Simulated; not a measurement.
System: AlGaAs₂, space group R3m (No. 160).

The given structure:
```
CELL_PARAMETERS angstrom
2.00399 1.15701 6.54421
-2.00399 1.15701 6.54421
0.00000 -2.31401 6.54421
ATOMIC_POSITIONS crystal
Al 0.99976 0.99976 0.99976
Ga 0.50015 0.50015 0.50015
As 0.12498 0.12498 0.12498
As 0.62511 0.62511 0.62511
```

Method: Born effective charges by linear response at the zone centre, in units of the proton charge, Cartesian axes of the given cell; plane waves with PAW datasets. Level: PBEsol, no spin polarisation.

wave cutoff 420 eV; k mesh 12×12×12; occupations fixed; pressure 0 GPa.

Describe the result: the mean Born effective charge of each atom. The cases: Al; Ga; As 1; As 2.

The largest in size is that of Ga, 2.18 e, and the charges add up to 0.00 e. The diagonal components of each atom differ by at most 0.15 e.

```tsv
atom	mean Born effective charge (e)	Born charge xx (e)	Born charge zz (e)
Al	2.10	2.049	2.199
Ga	2.18	2.202	2.131
As 1	-2.12	-2.145	-2.078
As 2	-2.15	-2.106	-2.253
```

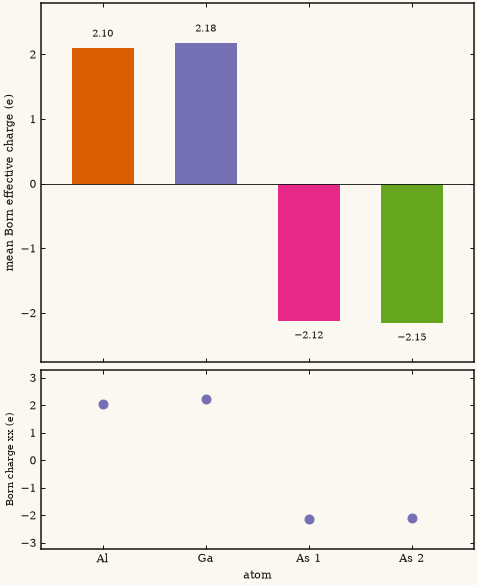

Note: response not fully shown to be converged on the k mesh.
